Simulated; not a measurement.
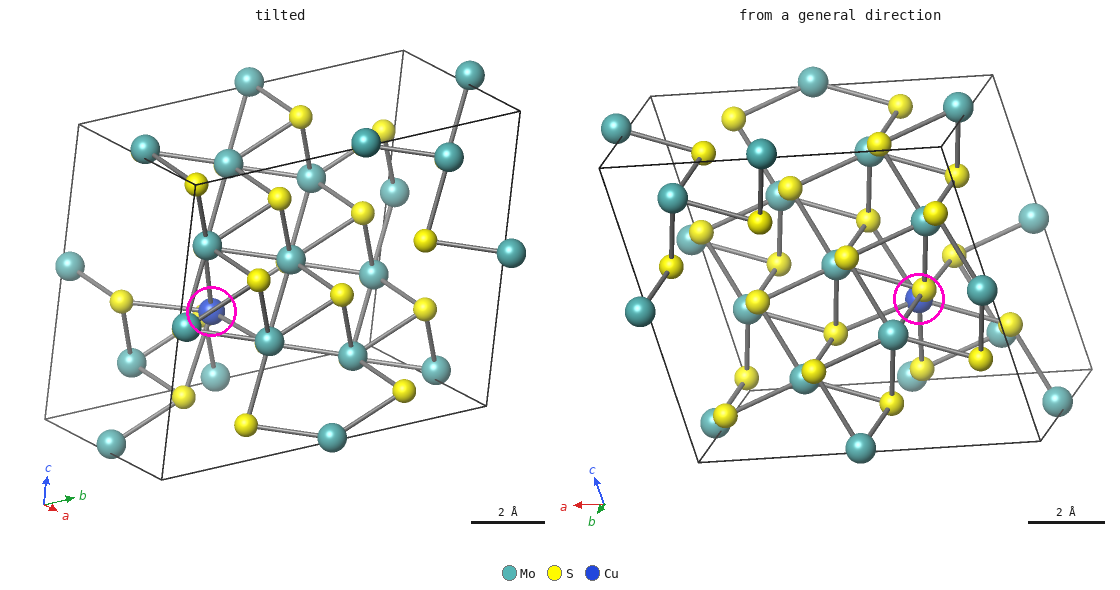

Structure drawing (ball-and-stick), viewed slightly off an axis and from a general direction. The edges of the supercell are marked. The host is MoS2, in a cell of 36 sites, and the cell is neutral. A ring marks the defect's site.

### Identify the point defect.

An interstitial copper atom. It is bonded to six S in a distorted trigonal prismatic arrangement at about 2.5 Å. Some metal-metal contacts may not be counted.

Results below were computed with DFT PBE+D3(BJ), scalar-relativistic, plane waves, PAW; the settings were E_cut = 420 eV, a 2×2×2 mesh of k-points, Gaussian smearing of 0.01 eV, collinear spins.

### Is the defect magnetic?

No net moment in this solution.

The atoms were relaxed in the host's cell with DFT PBE+D3(BJ), scalar-relativistic, plane waves, PAW.

Cost: the PBE+D3(BJ) relaxation behind this (37 atoms in its input) took 6.5 min of wall time on 4 threads of Arm Neoverse V2, with a peak memory of 3 GiB. The machine was shared, so the time is rough. The program was a development build.
